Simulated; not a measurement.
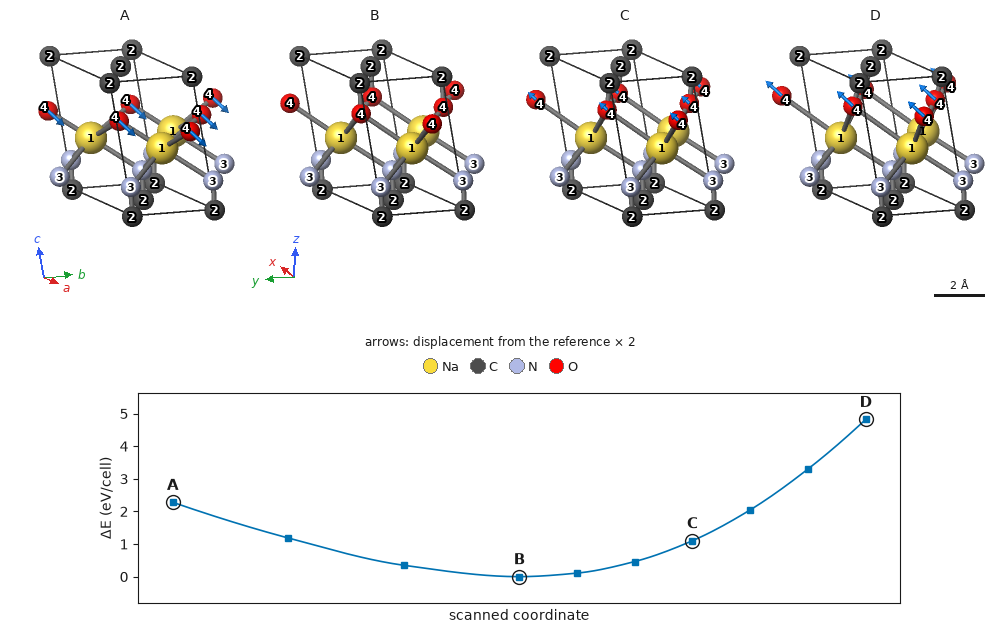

Frames of a one-coordinate scan of a crystal of NaCNO (Cm). The picture is a ball-and-stick view of the conventional cell (2 times the calculation's cell), seen slightly off an axis. Blue arrows: displacements from the reference. Lengths and directions refer to the drawn axes.

All numbers below come from DFT PBE+D3(BJ), scalar-relativistic, plane waves, PAW. (plane-wave cutoff 420 eV; k-point mesh 8 × 8 × 6; occupations gaussian; smearing width 0.05 eV; no spin polarisation). Energies (free energies at the smearing named) are counted from the relaxed crystal.

What is being scanned?

O4 (one in each cell of 4 atoms) is moved along Cartesian [1 1 1], all else fixed. In the frames the displacement is −0.45 Å (A), 0.00 Å (B), 0.225 Å (C), 0.45 Å (D). The lowest computed point lies at the displacement 0.00 Å (0.00 eV/cell). The end points stand at 2.28 eV/cell (−0.45 Å) and 4.82 eV/cell (0.45 Å). The curvature at zero is about 36 eV/Å². The well is lopsided: at ±0.450 Å the energy is 2.1 times higher on the positive side. At the highest point the shortest interatomic distance is 0.97 Å, against 1.19 Å in the reference. The distortion takes the space group from Cm to P1.

Run times: 10 of the runs behind this (PBE+D3(BJ) single point; inputs of 4 atoms) took 13 to 19 s of wall time each (median 14 s), on one thread of Arm Neoverse V2. Launch command: `dft run input.yaml --threads 1 --pin off --max-ram 2560MiB --backend cpu --events-out ev --progress --plain --runs-dir out`. The hosts were shared, and the program was a development build.
